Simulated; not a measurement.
**ScAl₂: geometry relaxation (part 1 of 2)**

The run: geometry relaxation of ScAl₂ (6 atoms in the cell). Method and program: DFT PBE, scalar-relativistic, plane waves, PAW, no spin polarisation.

The structure derives from a Materials Project entry. It belongs to a series of runs on one base structure; here: uniaxial strain along c, a, b and atoms relaxed: -2.0 %.

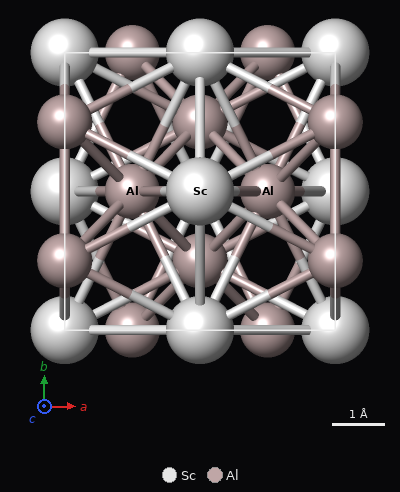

**Figure 1.** The structure as given in the input (ball-and-stick view of the cell 2 times as large as that of the calculation, set on its symmetry axes, along the c axis). Near neighbours in the crystal (not all of them lie inside the picture): Sc has 12 Al at 3.10 to 3.16 Å and 4 Sc at 3.25 to 3.30 Å; Al has 6 Al at 2.63 to 2.70 Å and 6 Sc at 3.10 to 3.16 Å.

**Summary**

| quantity | value |
| --- | --- |
| outcome | converged |
| space group (tolerance 0.01 Å) | Imma (74) |
| electrons treated | 34 |
| free energy | −6424.5142 eV |
| Fermi energy | 9.031 eV |
| gap on the k-point mesh | none (metallic) |
| pressure | 1.11 GPa |
| final volume | 107.90 Å³ |
| largest force (length of the vector) at the end | under 0.001 eV/Å |
| final cell | a = 5.354 Å, b = 5.354 Å, c = 5.257 Å, α = 60.62°, β = 60.62°, γ = 60.41° |
| hardware | 1 thread of Intel Xeon (Sapphire Rapids), 32 GiB of memory available, shared host |
| wall time | 64 s |
| peak memory | 0.66 GiB |

**Input file**
```yaml
crystal:
  lattice:
    - [-0.0474162211, 3.7648479534, 3.8122641744]
    - [3.7648479534, -0.0474162211, 3.8122641744]
    - [3.7174317323, 3.7174317323, 0.0]
  atoms:
    - { symbol: Sc, position: [0.5, 0.5, 0.5] }
    - { symbol: Sc, position: [0.75, 0.75, 0.75] }
    - { symbol: Al, position: [0.125, 0.125, 0.125] }
    - { symbol: Al, position: [0.625, 0.125, 0.125] }
    - { symbol: Al, position: [0.125, 0.625, 0.125] }
    - { symbol: Al, position: [0.125, 0.125, 0.625] }
basis:
  ecutwfc: 420
kpoints:
  mp_grid: { grid: [8, 8, 8] }
hamiltonian:
  xc: pbe
scf:
  occupations: { method: gaussian, width: 0.1 }
output:
  forces: true
  stress: true
  eigenvalues: true
  write_density: true
  write_potential: true
  elf: true
  volumetric_format: npy
relax:
  adjacent_minimum: "off"
  f_tol: 0.008
  max_steps: 40
  cell: { stress_tol: 0.015, fix: [c, angles] }
```

Launch command:
```bash
dft run input.yaml --threads 1 --pin off --max-ram 2560MiB --backend cpu --events-out ev --progress --plain --runs-dir out
```

**Output**
```
Warning: crystal.symmetry: narrowed to the stabiliser of the fixed cell quantities (relax.cell.fix) — unitary ops 8 → 4. The narrowing is safe, since a smaller group never makes results wrong: the run goes on under it, on as many k-points as the starting group would need, or more. Excluded: 4 operations that would move a fixed cell quantity at a test strain (relax.cell.fix fixes c, alpha, beta, gamma). The cell can leave their symmetry as it relaxes.
Engine: dft, x86_64-unknown-linux-gnu
Pseudopotentials: kind: paw
Pseudopotential: Sc, paw, valence charge 11, recommended cutoff 420 eV (normal), Sc.paw
Pseudopotential: Al, paw, valence charge 3, recommended cutoff 420 eV (normal), Al.paw
Functional definition: PBE
  parameter kappa = 0.804
  parameter beta = 0.06672455060314922
  exchange = pbe_x(kappa = kappa, mu = beta*pi^2/3)
  correlation = pbe_c(beta = beta)
Crystal: 6 atoms, lattice volume = 108.054 Å³
Basis set: ecut = 420 eV, 2097 PW (Γ), exchange–correlation on 72×72×72 points (8 copies of the dense FFT grid, shifted against one another)
Bands: 23, of which v1, the nominal top of the filled ones, is band 17 counted from 1 (16 counted from 0)
Symmetry: 4 space group operations
k-points: 150 of 512
Non-local potential: Sc, projectors of the file, l = 0: 3, l = 1: 2, l = 2: 3, l = 3: 1
Non-local potential: Al, projectors of the file, l = 0: 2, l = 1: 2, l = 2: 1
PAW form: soft (Blöchl's): semilocal exchange-correlation on the pseudo side does not see the compensation charge
PAW one-centre angular grid: Sc, 590 points (default); XC on 64 Gauss nodes
PAW one-centre angular grid: Al, 110 points (default); XC on 64 Gauss nodes
Initial density: superposition of atomic densities (neutral atoms: chi_scale 0, normalization atom), corrected by the library's trained network
Initial wavefunctions: pseudopotential atomic-orbital guess
Functional: x = pbe(κ = 0.804, μ = 0.2195149727645171), c = pbe(β = 0.06672455060314922)
SCF iter   1: F=—  HF=-6424.515446 eV  |F-HF|=—  |Δ(HF+E_count)|=         —  Δρ=1.91e-3  dr2=8.69e-3  ethr=1.77e-3  ⟨swp⟩=6.1  Hψ=18106  notcnv=0
preconditioner: auto → Kerker (q_TF=auto, 2.250 Å⁻¹)  [metal: Δε(μ)=0.003 eV  Ē_g=5.036 eV  σ=0.100 eV  W_gap=0.02  n_scr=14 (ndim 8)  ℏωp=15.2 eV  f_vac=0.000  D(μ)=4.83/eV (n_scr^D=50)]
SCF iter   2: F=—  HF=-6424.514218 eV  |F-HF|=—  |Δ(HF+E_count)|=   1.23e-3  Δρ=9.36e-4  dr2=2.08e-3  ethr=2.55e-5  ⟨swp⟩=1.3  Hψ=4714  notcnv=0
SCF iter   3: F=—  HF=-6424.513921 eV  |F-HF|=—  |Δ(HF+E_count)|=   2.97e-4  Δρ=2.25e-4  dr2=4.87e-5  ethr=6.11e-6  ⟨swp⟩=2.0  Hψ=4301  notcnv=0
SCF iter   4: F=—  HF=-6424.513893 eV  |F-HF|=—  |Δ(HF+E_count)|=   2.83e-5  Δρ=6.99e-5  dr2=9.77e-6  ethr=1.43e-7  ⟨swp⟩=3.0  Hψ=5970  notcnv=0
SCF iter   5: F=—  HF=-6424.513891 eV  |F-HF|=—  |Δ(HF+E_count)|=   1.60e-6  Δρ=1.17e-5  dr2=1.57e-7  ethr=2.87e-8  ⟨swp⟩=2.0  Hψ=4226  notcnv=0
SCF iter   6: F=-6424.513891 eV  HF=-6424.513891 eV  |F-HF|=1.80e-9  |Δ(HF+E_count)|=   1.30e-8  Δρ=2.42e-6  dr2=6.19e-9  ethr=2.94e-10  ⟨swp⟩=11.0  Hψ=19956  notcnv=0
SCF 1 converged in 6 iterations: F = -6424.513891 eV  dr2 = 6.19e-9
  greatest PAW one-centre occupation: 0.998 electrons in one spin orbital (limit 2), on the Sc atom at site 1 (counted from 0), in its partial waves of l = 0
relax step   1: F+E_penalty+E_count = -6424.51389131 eV  Δ(F+E_penalty+E_count) = +0.000e0 eV  max|allowed force component| = 3.479e-2 eV/Å  Δτ_max = 0.0000 Å  P = +0.980 GPa  Ω = 108.054 Å³  fix = [c, alpha, beta, gamma]  reactions: c +3.280 GPa; alpha -0.095, beta -0.095, gamma +0.144 GPa/rad  (6 SCF iters, dr2 threshold 1.00e-7 eV, accepted)
Crystal: 6 atoms, lattice volume = 107.824 Å³
Initial density: handed on by an earlier stage of this run
Initial wavefunctions: those handed on with the density
iter 1 solved again at ethr=2.65e-6 eV; its pass at ethr=3.10e-3 eV (dr2=9.00e-4 eV) is discarded
SCF iter   1: F=—  HF=-6424.514427 eV  |F-HF|=—  |Δ(HF+E_count)|=         —  Δρ=5.50e-4  dr2=9.03e-4  ethr=2.65e-6  ⟨swp⟩=1.6  Hψ=17497  notcnv=0
preconditioner: auto → Kerker (q_TF=auto, 2.251 Å⁻¹)  [metal: Δε(μ)=0.002 eV  Ē_g=5.015 eV  σ=0.100 eV  W_gap=0.01  n_scr=14 (ndim 8)  ℏωp=15.2 eV  f_vac=0.000  D(μ)=4.87/eV (n_scr^D=54)]
SCF iter   2: F=—  HF=-6424.514253 eV  |F-HF|=—  |Δ(HF+E_count)|=   1.73e-4  Δρ=3.25e-4  dr2=3.49e-4  ethr=2.65e-6  ⟨swp⟩=1.0  Hψ=3450  notcnv=0
SCF iter   3: F=—  HF=-6424.514147 eV  |F-HF|=—  |Δ(HF+E_count)|=   1.07e-4  Δρ=3.39e-5  dr2=9.57e-7  ethr=1.03e-6  ⟨swp⟩=2.0  Hψ=4552  notcnv=0
SCF iter   4: F=—  HF=-6424.514120 eV  |F-HF|=—  |Δ(HF+E_count)|=   2.65e-5  Δρ=9.73e-6  dr2=1.11e-7  ethr=2.81e-9  ⟨swp⟩=2.7  Hψ=5966  notcnv=0
iter 5 did not close the SCF: its close was put off for the readings that it lacked (scf_convergence_deferred on its scf_iter line)
SCF iter   5: F=-6424.514120 eV  HF=-6424.514120 eV  |F-HF|=2.11e-10  |Δ(HF+E_count)|=   6.01e-9  Δρ=2.38e-6  dr2=5.30e-9  ethr=3.28e-10  ⟨swp⟩=2.3  Hψ=5655  notcnv=0
SCF iter   6: F=-6424.514120 eV  HF=-6424.514120 eV  |F-HF|=2.55e-11  |Δ(HF+E_count)|=  3.90e-10  Δρ=4.66e-7  dr2=2.17e-10  ethr=1.56e-11  ⟨swp⟩=4.3  Hψ=16512  notcnv=0
SCF 2 converged in 6 iterations: F = -6424.514120 eV  dr2 = 2.17e-10
relax step   2: F+E_penalty+E_count = -6424.51412018 eV  Δ(F+E_penalty+E_count) = -2.289e-4 eV  max|allowed force component| = 2.662e-2 eV/Å  Δτ_max = 0.0098 Å  P = +1.176 GPa  Ω = 107.824 Å³  energy of the carried Pulay correction = +7.119e-5 eV  fix = [c, alpha, beta, gamma]  reactions: c +3.374 GPa; alpha -0.075, beta -0.075, gamma +0.166 GPa/rad  (6 SCF iters, dr2 threshold 8.90e-8 eV, accepted)
Crystal: 6 atoms, lattice volume = 107.898 Å³
iter 1 solved again at ethr=4.98e-7 eV; its pass at ethr=3.10e-3 eV (dr2=1.69e-4 eV) is discarded
SCF iter   1: F=—  HF=-6424.514308 eV  |F-HF|=—  |Δ(HF+E_count)|=         —  Δρ=2.38e-4  dr2=1.69e-4  ethr=4.98e-7  ⟨swp⟩=1.4  Hψ=17257  notcnv=0
preconditioner: auto → Kerker (q_TF=auto, 2.251 Å⁻¹)  [metal: Δε(μ)=0.004 eV  Ē_g=5.014 eV  σ=0.100 eV  W_gap=0.02  n_scr=14 (ndim 8)  ℏωp=15.2 eV  f_vac=0.000  D(μ)=4.92/eV (n_scr^D=54)]
SCF iter   2: F=—  HF=-6424.514278 eV  |F-HF|=—  |Δ(HF+E_count)|=   3.07e-5  Δρ=1.40e-4  dr2=6.53e-5  ethr=4.98e-7  ⟨swp⟩=1.0  Hψ=3450  notcnv=0
SCF iter   3: F=—  HF=-6424.514231 eV  |F-HF|=—  |Δ(HF+E_count)|=   4.62e-5  Δρ=1.46e-5  dr2=1.86e-7  ethr=1.92e-7  ⟨swp⟩=2.0  Hψ=4558  notcnv=0
SCF iter   4: F=—  HF=-6424.514230 eV  |F-HF|=—  |Δ(HF+E_count)|=   1.51e-6  Δρ=4.18e-6  dr2=2.07e-8  ethr=5.48e-10  ⟨swp⟩=2.8  Hψ=6102  notcnv=0
iter 5 did not close the SCF: its close was put off for the readings that it lacked (scf_convergence_deferred on its scf_iter line)
SCF iter   5: F=-6424.514230 eV  HF=-6424.514230 eV  |F-HF|=8.19e-12  |Δ(HF+E_count)|=   1.44e-9  Δρ=9.94e-7  dr2=9.61e-10  ethr=6.09e-11  ⟨swp⟩=2.4  Hψ=5676  notcnv=0
SCF iter   6: F=-6424.514230 eV  HF=-6424.514230 eV  |F-HF|=1.82e-12  |Δ(HF+E_count)|=  8.46e-11  Δρ=1.71e-7  dr2=3.06e-11  ethr=2.83e-12  ⟨swp⟩=3.9  Hψ=15289  notcnv=0
SCF 3 converged in 6 iterations: F = -6424.514230 eV  dr2 = 3.06e-11
relax step   3: F+E_penalty+E_count = -6424.51422976 eV  Δ(F+E_penalty+E_count) = -1.096e-4 eV  max|allowed force component| = 2.256e-4 eV/Å  Δτ_max = 0.0042 Å  P = +1.112 GPa  Ω = 107.898 Å³  energy of the carried Pulay correction = +4.841e-5 eV  fix = [c, alpha, beta, gamma]  reactions: c +3.347 GPa; alpha -0.081, beta -0.081, gamma +0.157 GPa/rad  (6 SCF iters, dr2 threshold 4.43e-8 eV, accepted)
Initial wavefunctions: pseudopotential atomic-orbital guess (no wavefunctions were taken with the density)
iter 1 solved again at ethr=1.61e-7 eV; its pass at ethr=3.10e-3 eV (dr2=5.46e-5 eV) is discarded
SCF iter   1: F=—  HF=-6424.514203 eV  |F-HF|=—  |Δ(HF+E_count)|=         —  Δρ=2.47e-6  dr2=5.61e-9  ethr=1.61e-7  ⟨swp⟩=3.0  Hψ=25932  notcnv=0
eigensolver tolerance schedule: the retry pair's looser diagonalisation over-reported the residual by 9730.42 of it (diagonalisation noise at 1.02 of the residual, at the tolerance the schedule requests for it); recorded, not acted on — ethr = c·dr2/N_el stays at c = 1.0e-1
preconditioner: auto → Kerker (q_TF=auto, 2.251 Å⁻¹)  [metal: Δε(μ)=0.005 eV  Ē_g=5.015 eV  σ=0.100 eV  W_gap=0.03  n_scr=14 (ndim 8)  ℏωp=15.2 eV  f_vac=0.000  D(μ)=4.91/eV (n_scr^D=54)]
SCF iter   2: F=—  HF=-6424.514177 eV  |F-HF|=—  |Δ(HF+E_count)|=   2.59e-5  Δρ=1.30e-6  dr2=1.45e-9  ethr=1.65e-11  ⟨swp⟩=2.7  Hψ=6249  notcnv=0
SCF iter   3: F=—  HF=-6424.514177 eV  |F-HF|=—  |Δ(HF+E_count)|=  3.17e-10  Δρ=8.67e-7  dr2=5.35e-10  ethr=4.26e-12  ⟨swp⟩=1.0  Hψ=3455  notcnv=0
iter 4 did not close the SCF: its close was put off for the readings that it lacked (scf_convergence_deferred on its scf_iter line)
SCF iter   4: F=-6424.514177 eV  HF=-6424.514177 eV  |F-HF|=9.09e-13  |Δ(HF+E_count)|=  3.14e-10  Δρ=5.82e-8  dr2=2.18e-12  ethr=1.57e-12  ⟨swp⟩=2.0  Hψ=4442  notcnv=0
iter 5 did not close the SCF: its close was put off for the readings that it lacked (scf_convergence_deferred on its scf_iter line)
SCF iter   5: F=-6424.514177 eV  HF=-6424.514177 eV  |F-HF|=0.00e0  |Δ(HF+E_count)|=  9.09e-13  Δρ=1.63e-8  dr2=3.05e-13  ethr=1.00e-12  ⟨swp⟩=1.0  Hψ=3450  notcnv=0
iter 6 did not close the SCF: its close was put off for the readings that it lacked (scf_convergence_deferred on its scf_iter line)
SCF iter   6: F=-6424.514177 eV  HF=-6424.514177 eV  |F-HF|=1.82e-12  |Δ(HF+E_count)|=    0.00e0  Δρ=3.31e-9  dr2=1.58e-14  ethr=1.00e-12  ⟨swp⟩=1.0  Hψ=3450  notcnv=0
iter 7 did not close the SCF: its close was put off for the readings that it lacked (scf_convergence_deferred on its scf_iter line)
SCF iter   7: F=-6424.514177 eV  HF=-6424.514177 eV  |F-HF|=9.09e-13  |Δ(HF+E_count)|=    0.00e0  Δρ=8.69e-10  dr2=1.59e-15  ethr=1.00e-12  ⟨swp⟩=1.0  Hψ=3450  notcnv=0
SCF iter   8: F=-6424.514177 eV  HF=-6424.514177 eV  |F-HF|=9.09e-13  |Δ(HF+E_count)|=  9.09e-13  Δρ=3.94e-10  dr2=3.46e-16  ethr=1.00e-12  ⟨swp⟩=1.4  Hψ=7593  notcnv=0
SCF 4 converged in 8 iterations: F = -6424.514177 eV  dr2 = 3.46e-16
relax step   4: F+E_penalty+E_count = -6424.51417711 eV  Δ(F+E_penalty+E_count) = +5.265e-5 eV  max|allowed force component| = 2.272e-4 eV/Å  Δτ_max = 0.0000 Å  P = +1.111 GPa  Ω = 107.898 Å³  fix = [c, alpha, beta, gamma]  reactions: c +3.346 GPa; alpha -0.081, beta -0.081, gamma +0.157 GPa/rad  stress off target by 6.48e-3 GPa on what of the cell is left free  SCF on the basis re-selected at this cell (its energy is not comparable with the rows above)  (8 SCF iters)
```

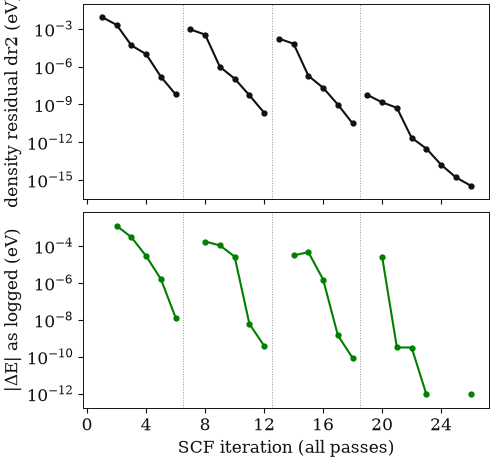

**Figure 2.** Convergence of the self-consistent field: density residual dr2 and size of the energy change against the SCF iteration. The dotted lines part the SCF passes of the relaxation: geometry steps, rejected trials and re-solves on a re-selected basis. The passes take 6, 6, 6 and 8 iterations.
